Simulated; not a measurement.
# SrTiO3: 8 runs along one coordinate

System: SrTiO3 (5 atoms in the cell).
Method: DFT PBEsol, scalar-relativistic, plane waves, PAW, no spin polarisation.

The 8 runs differ only in the geometry, by a shift of atoms along one path in a fixed cell. The shift s is measured from run 5: Sr1 moves along the Cartesian direction (0.00, −0.71, −0.71). The structure derives from an entry of the Crystallography Open Database.

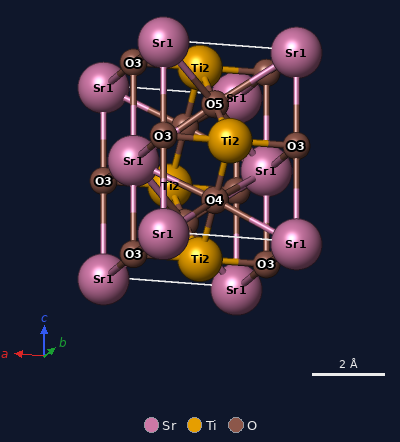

Figure 1. The structure of run 5 (ball-and-stick view of the cell 2 times as large as that of the calculation, set on its symmetry axes, seen at an oblique angle; atoms are numbered from 1 in the order of the input).

## Input of run 5
```yaml
crystal:
  lattice:
    - [3.8911201355, 0.0, 0.0]
    - [0.0, 3.8911201355, 0.0]
    - [0.0, 0.0, 3.8911201355]
  atoms:
    - { symbol: Sr, position: [0.0, -0.0136292396, -0.0136292396] }
    - { symbol: Ti, position: [0.5, 0.5, 0.5] }
    - { symbol: O, position: [0.0, 0.5, 0.5] }
    - { symbol: O, position: [0.5, 0.0, 0.5] }
    - { symbol: O, position: [0.5, 0.5, 0.0] }
basis:
  ecutwfc: 420
kpoints:
  mp_grid: { grid: [8, 8, 8] }
hamiltonian:
  xc: pbesol
scf:
  occupations: { method: gaussian, width: 0.05 }
output:
  forces: true
  stress: true
  eigenvalues: true
```

Command:
```bash
dft run input.yaml --threads 1 --pin off --max-ram 2560MiB --backend cpu --events-out ev --progress --plain --runs-dir out
```

Run 7 differs from it as follows:
```diff
-    - { symbol: Sr, position: [0.0, -0.0136292396, -0.0136292396] }
+    - { symbol: Sr, position: [0.0, -0.0272584792, -0.0272584792] }
```

## Results, with one run withheld

| run | shift s of Sr1 (Å) | free energy per atom, from the lowest run given (meV) | pressure (GPa) | gap on the mesh (eV) | force along the path (eV/Å) |
| --- | --- | --- | --- | --- | --- |
| 1 | −0.2750 | 14.76 | 1.00 | 1.83 | 0.792 |
| 2 | −0.1750 | 3.36 | 0.25 | 1.85 | 0.364 |
| 3 | −0.0500 | 0.00 | 0.01 | 1.85 | −0.088 |
| 4 | −0.0250 | 0.66 | 0.06 | 1.85 | −0.178 |
| 5 | 0.0000 | 1.78 | 0.14 | 1.85 | −0.269 |
| 6 | 0.0500 | 5.42 | 0.39 | 1.85 | −0.462 |
| 7 | 0.0750 | ? | ? | ? | ? |
| 8 | 0.1000 | 11.09 | 0.76 | 1.84 | −0.675 |

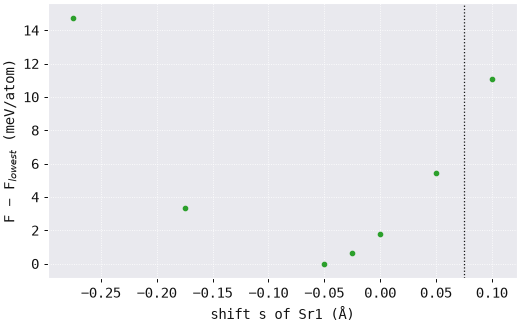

Figure 2. Free energy per atom of the runs given; the dotted line marks run 7.

Estimate the energy of run 7 from the others.

A cubic polynomial in the coordinate, fitted to the 7 runs given, misses them by at most 0.09 meV per atom. With x = s + 0.0536, it reads F = −0.13734 + 16.309 x + 371.68 x² − 25.453 x³ (meV per atom). At run 7 it gives 8.05 meV per atom, and the run itself gives 7.99. The slope of the fit gives a force −dF/ds of −0.553 eV/Å along the path (summed over the atoms that move), and the printed forces give −0.566 eV/Å. The fit has its minimum at s = −0.0755 Å.

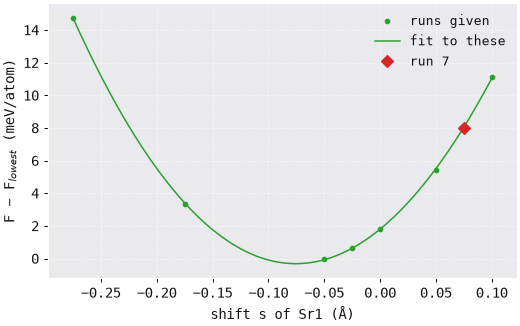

Figure 3. The fit and the withheld run.

## Output, shortened to warnings, some set-up lines, iterations and results (run 7)
```
Basis set: ecut = 420 eV, 1189 PW (Γ), exchange–correlation on 54×54×54 points (8 copies of the dense FFT grid, shifted against one another)
Symmetry: 4 space group operations
k-points: 105 of 512 (time reversal used)
Initial density: superposition of atomic densities (neutral atoms: chi_scale 0, normalization atom), corrected by the library's trained network
[...]
SCF iter   1: F=—  HF=-7657.232012 eV  |F-HF|=—  |Δ(HF+E_count)|=         —  Δρ=1.68e-2  dr2=1.41e-1  ethr=1.77e-3  ⟨swp⟩=7.1  Hψ=13779  notcnv=0
SCF iter   2: F=—  HF=-7657.204231 eV  |F-HF|=—  |Δ(HF+E_count)|=   2.78e-2  Δρ=4.31e-3  dr2=1.24e-2  ethr=3.51e-4  ⟨swp⟩=2.0  Hψ=4612  notcnv=0  defer=104
SCF iter   3: F=—  HF=-7657.202317 eV  |F-HF|=—  |Δ(HF+E_count)|=   1.91e-3  Δρ=1.37e-3  dr2=1.19e-3  ethr=3.10e-5  ⟨swp⟩=2.4  Hψ=3605  notcnv=0  defer=105
SCF iter   4: F=—  HF=-7657.202159 eV  |F-HF|=—  |Δ(HF+E_count)|=   1.58e-4  Δρ=1.24e-4  dr2=4.08e-6  ethr=2.99e-6  ⟨swp⟩=2.0  Hψ=2915  notcnv=0  defer=105
SCF iter   5: F=—  HF=-7657.201936 eV  |F-HF|=—  |Δ(HF+E_count)|=   2.23e-4  Δρ=2.81e-5  dr2=3.02e-7  ethr=1.02e-8  ⟨swp⟩=2.1  Hψ=4624  notcnv=0  defer=105
SCF iter   6: F=-7657.201936 eV  HF=-7657.201936 eV  |F-HF|=1.61e-8  |Δ(HF+E_count)|=   3.29e-7  Δρ=7.22e-6  dr2=2.55e-8  ethr=2.50e-10  ⟨swp⟩=10.0  Hψ=13107  notcnv=0
SCF 1 converged in 6 iterations: F = -7657.201936 eV  dr2 = 2.55e-8
SCF converged after 6 iterations
Free energy (F): -7657.201936 eV
Harris-Foulkes:  -7657.201936 eV  (|F-HF|=1.61e-8)
Internal energy: -7657.201936 eV  (E = F + TS)
E sigma→0 (E₀):  -7657.201936 eV
Fermi energy:    10.909803 eV
--- Per-component energies (eV) ---
  E_band       = -202.331769
  E_kinetic    = 1046.579016
  E_local      = -2373.950685  (includes V_loc(G=0)·N_el)
  E_nonlocal   = 351.556218
  E_hartree    = 828.760659
  E_xc         = -491.137200
  E_vxc        = -569.171705  (∫ρ·V_xc dr)
  E_paw        = -4121.239627  (= ΣΔE_a)
  E_vpaw       = -314.875649  (= ΣTr[D̂ρ^β])
  E_aug_tail   = 0.007598  (compensation charges beyond the density's cutoff)
  E_ewald      = -2898.157510
  E_core_change = 0.379595  (= ΣΔE_core)
  E_smearing   = -0.000000  (= −TS)
  E_closure    = -0.000000  (closes the sum)
  Σ components = -7657.201936   (vs F -7657.201936, Δ=0.00e0)
--- Forces (eV/Å), atoms counted from 1 ---
  atom   1  Sr     0.00000000     0.39995598     0.39995598
  atom   2  Ti     0.00000000    -0.32015384    -0.32015384
  atom   3  O      0.00000000     0.01789269     0.01789269
  atom   4  O      0.00000000    -0.12909310     0.03139545
  atom   5  O      0.00000000     0.03139545    -0.12909310
  max |Σ_I F_I| component: 2.82e-6 eV/Å
--- Stress (GPa, compression-positive) ---
        0.588287       0.000000       0.000000
        0.000000       0.544304       0.617179
       -0.000000       0.617179       0.544304
  P = ⅓ Tr σ = 0.5590 GPa (5.590 kbar)
```

Timing: 8 timed runs behind this (PBEsol single point; inputs of 5 atoms) needed 15 to 17 s of wall time each (median 16 s), on one thread of Arm Neoverse V1. The hosts were shared, so the times are rough. The program was a development build.
